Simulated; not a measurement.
**A series of single points on TiPd**

System: TiPd (Pm-3m, 2 atoms in the cell).
Method: DFT PBE, scalar-relativistic, plane waves, PAW, no spin polarisation.

The 7 runs differ only in the geometry, by a strain of the cell at fixed fractional positions. Against run 4, the strain is εzz = η. The structure derives from an entry of the Crystallography Open Database.

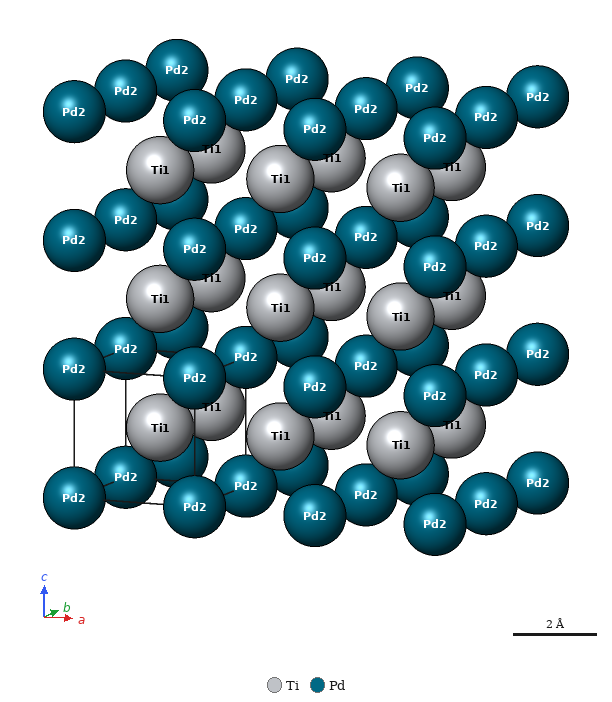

Figure 1. The structure of run 4 (spheres-only view of the cell of the calculation, repeated 3 × 2 × 3, seen slightly off an axis; atoms are numbered from 1 in the order of the input).

## Input of run 4
```yaml
crystal:
  lattice:
    - [3.1757670164, 0.0, 0.0]
    - [0.0, 3.1757670164, 0.0]
    - [0.0, 0.0, 3.1757670164]
  atoms:
    - { symbol: Ti, position: [0.5, 0.5, 0.5] }
    - { symbol: Pd, position: [0.0, 0.0, 0.0] }
basis:
  ecutwfc: 420
kpoints:
  mp_grid: { grid: [14, 14, 14] }
hamiltonian:
  xc: pbe
scf:
  occupations: { method: gaussian, width: 0.1 }
output:
  forces: true
  stress: true
  eigenvalues: true
```

Lattice vectors (Å) and fractional positions of run 4:
```
   3.175767    0.000000    0.000000
   0.000000    3.175767    0.000000
   0.000000    0.000000    3.175767
Ti  0.500000  0.500000  0.500000
Pd  0.000000  0.000000  0.000000
```

Run 3 differs from it as follows:
```diff
-    - [0.0, 0.0, 3.1757670164]
+    - [0.0, 0.0, 3.1281305112]
```

## Results, with one run withheld

| run | strain parameter η (%) | free energy per atom, from the lowest run given (meV) | pressure (GPa) |
| --- | --- | --- | --- |
| 1 | −4.5000 | 12.70 | 7.68 |
| 2 | −3.0000 | 5.28 | 4.93 |
| 3 | −1.5000 | ? | ? |
| 4 | 0.0000 | 0.00 | 0.00 |
| 5 | 1.5000 | 1.13 | −2.20 |
| 6 | 3.0000 | 4.61 | −4.25 |
| 7 | 4.5000 | 10.82 | −6.16 |

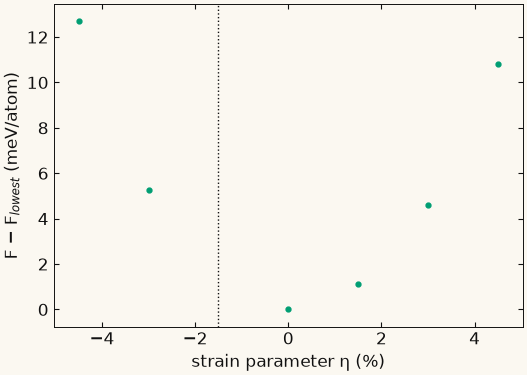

Figure 2. Free energy per atom of the runs given; the dotted line marks run 3.

What should run 3 give?

A cubic polynomial in the coordinate, fitted to the 6 runs given, misses them by at most 0.18 meV per atom. With x = η − 0.2500, it reads F = −0.1223 + 0.26578 x + 0.5779 x² − 0.0091251 x³ (meV per atom). At run 3 it gives 1.23 meV per atom, and the run itself gives 1.22. The fit has its minimum at η = 0.0213 %.

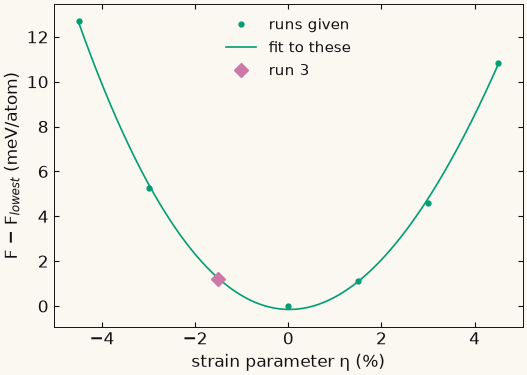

Figure 3. The fit and the withheld run.

## Output, shortened to warnings, some set-up lines, iterations and results (run 3)
```
Basis set: ecut = 420 eV, 619 PW (Γ), exchange–correlation on 48×48×48 points (8 copies of the dense FFT grid, shifted against one another)
Symmetry: 16 space group operations
k-points: 288 of 2744
Initial density: superposition of atomic densities (neutral atoms: chi_scale 0, normalization atom), corrected by the library's trained network
[...]
SCF iter   1: F=—  HF=-9473.451687 eV  |F-HF|=—  |Δ(HF+E_count)|=         —  Δρ=1.03e-3  dr2=1.26e-4  ethr=1.77e-3  ⟨swp⟩=4.9  Hψ=22357  notcnv=0
SCF iter   2: F=—  HF=-9473.452451 eV  |F-HF|=—  |Δ(HF+E_count)|=   7.64e-4  Δρ=5.79e-4  dr2=5.72e-5  ethr=4.21e-7  ⟨swp⟩=2.4  Hψ=11960  notcnv=0
SCF iter   3: F=—  HF=-9473.452491 eV  |F-HF|=—  |Δ(HF+E_count)|=   4.01e-5  Δρ=1.78e-4  dr2=7.40e-6  ethr=1.91e-7  ⟨swp⟩=2.1  Hψ=7607  notcnv=0
SCF iter   4: F=—  HF=-9473.452489 eV  |F-HF|=—  |Δ(HF+E_count)|=   1.41e-6  Δρ=3.82e-5  dr2=2.05e-7  ethr=2.47e-8  ⟨swp⟩=2.1  Hψ=8470  notcnv=0
SCF iter   5: F=-9473.452489 eV  HF=-9473.452489 eV  |F-HF|=7.04e-9  |Δ(HF+E_count)|=   1.01e-8  Δρ=1.38e-5  dr2=1.43e-8  ethr=6.84e-10  ⟨swp⟩=2.2  Hψ=8137  notcnv=0
SCF iter   6: F=-9473.452489 eV  HF=-9473.452489 eV  |F-HF|=5.80e-10  |Δ(HF+E_count)|=   1.02e-8  Δρ=2.13e-6  dr2=1.10e-9  ethr=4.77e-11  ⟨swp⟩=1.3  Hψ=16504  notcnv=0
SCF 1 converged in 6 iterations: F = -9473.452489 eV  dr2 = 1.10e-9
SCF converged after 6 iterations
Free energy (F): -9473.452489 eV
Harris-Foulkes:  -9473.452489 eV  (|F-HF|=5.80e-10)
Internal energy: -9473.433500 eV  (E = F + TS)
E sigma→0 (E₀):  -9473.442994 eV
Entropy (-TS):   -0.018989 eV (-9.495 meV/atom)
Fermi energy:    17.368777 eV
--- Per-component energies (eV) ---
  E_band       = -318.708541
  E_kinetic    = 786.281880
  E_local      = -2713.234905  (includes V_loc(G=0)·N_el)
  E_nonlocal   = 222.596235
  E_hartree    = 1109.889315
  E_xc         = -267.314238
  E_vxc        = -335.122400  (∫ρ·V_xc dr)
  E_paw        = -4796.706946  (= ΣΔE_a)
  E_vpaw       = -499.008344  (= ΣTr[D̂ρ^β])
  E_aug_tail   = 0.000323  (compensation charges beyond the density's cutoff)
  E_ewald      = -3814.945164
  E_smearing   = -0.018989  (= −TS)
  E_closure    = 0.000000  (closes the sum)
  Σ components = -9473.452489   (vs F -9473.452489, Δ=0.00e0)
--- Forces (eV/Å), atoms counted from 1 ---
  atom   1  Ti     0.00000000    -0.00000000    -0.00000000
  atom   2  Pd     0.00000000     0.00000000     0.00000000
  max |Σ_I F_I| component: 6.15e-29 eV/Å
--- Stress (GPa, compression-positive) ---
        2.699400      -0.000000       0.000000
       -0.000000       2.699400      -0.000000
        0.000000      -0.000000       1.694681
  P = ⅓ Tr σ = 2.3645 GPa (23.645 kbar)
```

Run times: 7 timed runs behind this (PBE single point; inputs of 2 atoms) needed 3.6 to 11 s of wall time each (median 8.2 s), on one thread (processor not recorded). The program was a development build.
